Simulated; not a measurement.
Ir

Input

```
crystal:
  lattice:
    - [0.0, 1.9156, 1.9156]
    - [1.9156, 0.0, 1.9156]
    - [1.9156, 1.9156, 0.0]
  atoms:
    - { symbol: Ir, position: [0.0, 0.0, 0.0] }
hamiltonian:
  xc: blyp
  pseudopotentials: { kind: paw }
  dispersion: d4
kpoints:
  mp_grid: { grid: [12, 12, 12] }
scf:
  occupations: { method: fermi_dirac, width: 0.05 }
output:
  forces: true
  stress: true
  write_density: true
  write_potential: true
  elf: true
  volumetric_format: npy
relax:
  f_tol: 0.01
  max_steps: 40
  cell: { stress_tol: 0.05 }
```

Command:

```sh
dft run input.yaml --threads 2 --pin off --max-ram 5632MiB --backend cpu --events-out ev --progress --plain --runs-dir out
```

Below, planes, directions and counts refer to the conventional cell (a = 3.86 Å, b = 3.86 Å, c = 3.86 Å, α = 90.00°, β = 90.00°, γ = 90.00°).

The fields are those of the relaxed geometry.

Space group Fm-3m.

Computed with an electronic-structure code, Kohn-Sham DFT of a periodic cell, BLYP with D4, built-in PAW.

Predict the valence pseudo-density and electron localisation function between the atoms.

Ir–Ir (2.73 Å): ρ is about 0.43 e/Å³ halfway; the ELF is about 0.35 at the midpoint: no localised pair shows between them.

Metal or insulator at this level of theory?

It has no gap at the Fermi level in this calculation.

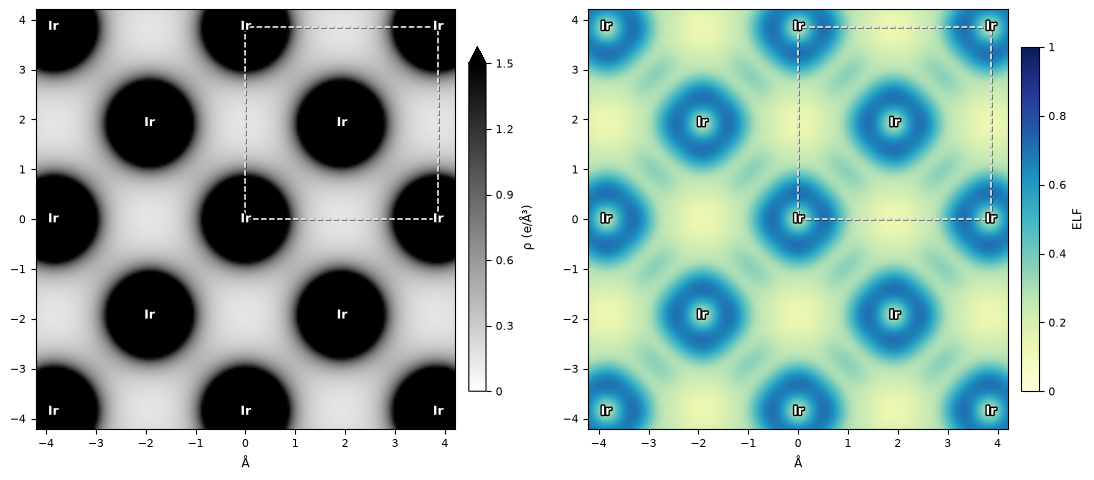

Computed valence pseudo-density and electron localisation function on the (100) plane of the conventional cell, in this order. 

In a PAW calculation such maps are meaningful between the atoms, not at the nuclei.

Timing: the BLYP+D4 cell relaxation behind this needed 3.8 s (wall time) on 2 threads of Arm Neoverse V1, with a peak memory of 0.28 GiB. The host was shared with other jobs. The program was a development build.
